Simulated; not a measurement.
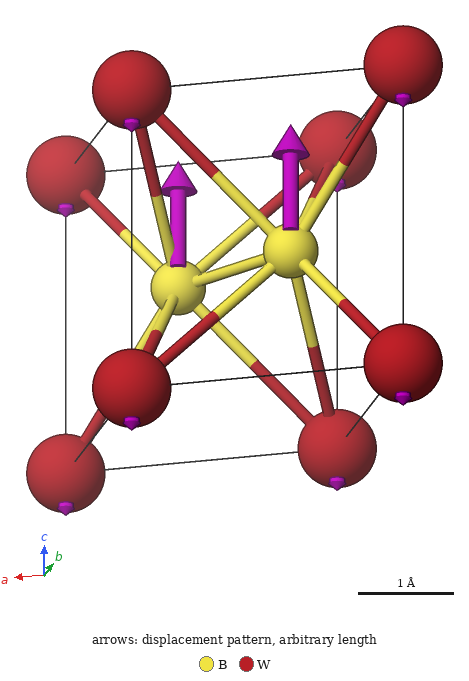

Normal modes of solid B2W, space group P6/mmm (No. 191), at the zone centre. The optical levels lie at 234 (×2), 441, 522, 875 (×2) cm⁻¹. One mode is drawn. The purple arrows give the relative displacements of the atoms. A ball-and-stick model of the cell of the calculation, seen from a free direction.

These are results of an electronic-structure code, DFT LDA, scalar-relativistic, plane waves, PAW, not measurements. Settings: plane-wave cutoff 420 eV; k-point mesh 18 × 18 × 12; occupations fermi dirac; smearing width 0.15 eV; no spin polarisation.

The frequencies depend somewhat on the k-mesh and the smearing.

Q: To which level does it belong?

A: The level at 441 cm⁻¹. This is the A₂u mode, optical level 2 of 4, counted from below, infrared-active by symmetry. The B sublattice moves against the W sublattice, along c; the kinetic energy is shared as B 89 %, W 11 %. The crystal is a metal, so free carriers screen the infrared response.

Time and hardware: a run of the LDA phonon calculation behind this took 90 s of wall time on one thread of Arm Neoverse V1, with a peak memory of 0.97 GiB. The host was shared with other jobs. The program was a development build.
